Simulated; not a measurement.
Al2Cu

```cif
data_structure
_symmetry_space_group_name_H-M 'P 1'
_symmetry_Int_Tables_number 1
_cell_length_a 6.0592
_cell_length_b 6.0592
_cell_length_c 4.8730
_cell_angle_alpha 90.000
_cell_angle_beta 90.000
_cell_angle_gamma 90.000
_cell_volume 178.91
loop_
_atom_site_label
_atom_site_type_symbol
_atom_site_fract_x
_atom_site_fract_y
_atom_site_fract_z
_atom_site_occupancy
Al1 Al 0.65836 0.84164 0.50000 1
Al2 Al 0.15836 0.34164 0.00000 1
Al3 Al 0.65836 0.15836 0.00000 1
Al4 Al 0.15836 0.65836 0.50000 1
Al5 Al 0.84164 0.34164 0.50000 1
Al6 Al 0.34164 0.84164 0.00000 1
Al7 Al 0.84164 0.65836 0.00000 1
Al8 Al 0.34164 0.15836 0.50000 1
Cu1 Cu 0.50000 0.50000 0.25000 1
Cu2 Cu 0.00000 0.00000 0.75000 1
Cu3 Cu 0.50000 0.50000 0.75000 1
Cu4 Cu 0.00000 0.00000 0.25000 1
```

Space group I4/mcm; a structure from a database of computed crystals, not necessarily the ambient phase; computed without spin polarisation.

Computed with DFT PBE, scalar-relativistic, plane waves, PAW.

In a PAW calculation such maps are meaningful between the atoms, not at the nuclei.

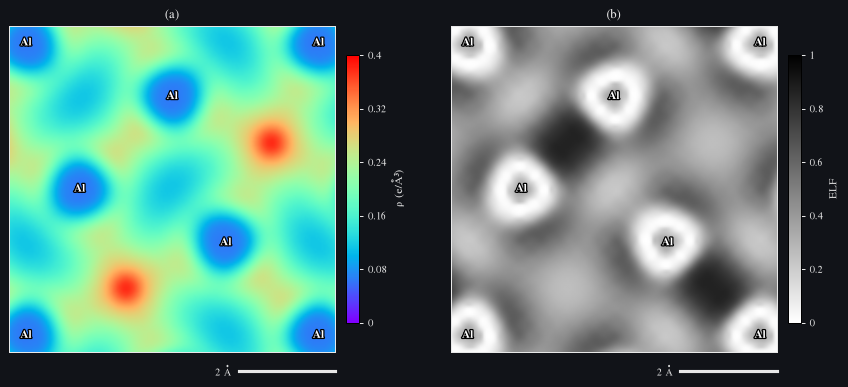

Figure 1. (a) valence electron density; (b) electron localisation function on the (001) plane of the conventional cell.

Q: What does the map show?

A: Atoms in the plane: Al. Al–Al (2.71 Å): ρ at the midpoint is about 0.26 e/Å³; the ELF peaks at about 0.85 between the atoms. Between the atoms the lowest density in this plane is 0.11 e/Å³.

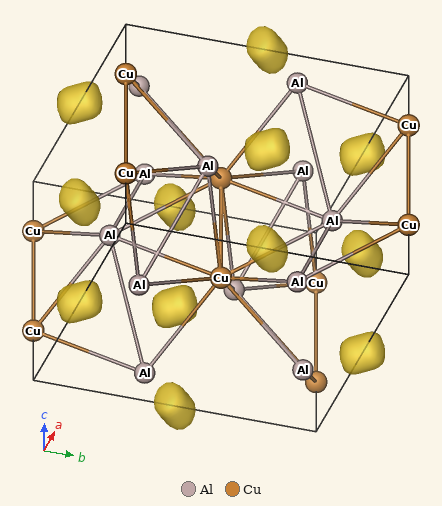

Figure 2. Isosurface of the electron localisation function at 0.8 (yellow), seen at an oblique angle. Core shells and regions of very low density are left out. Sticks mark near contacts.

Q: What do the ELF domains correspond to?

A: At this value the surface marks out four regions between bonded Al–Al atoms, counted in one cell of 12 atoms. Regions shared between cells count once.


Cu–Cu (2.44 Å): the ELF is about 0.25 at the midpoint (no localised pair shows between them). Al–Cu (2.59 Å): the ELF peaks at about 0.65 between the atoms.

Q: Does the calculation make it a metal, or give it a gap?

A: It has no gap at the Fermi level at this level of theory.

The PBE cell relaxation behind this (12 atoms in its input) took 33 s on 2 threads of virtual AMD Turin (Zen 5), with a peak memory of 0.79 GiB. The command was `dft run input.yaml --threads 2 --pin off --max-ram 5120MiB --backend cpu --events-out ev --progress --plain --runs-dir out`. The host was shared with other jobs. The program was a development build.
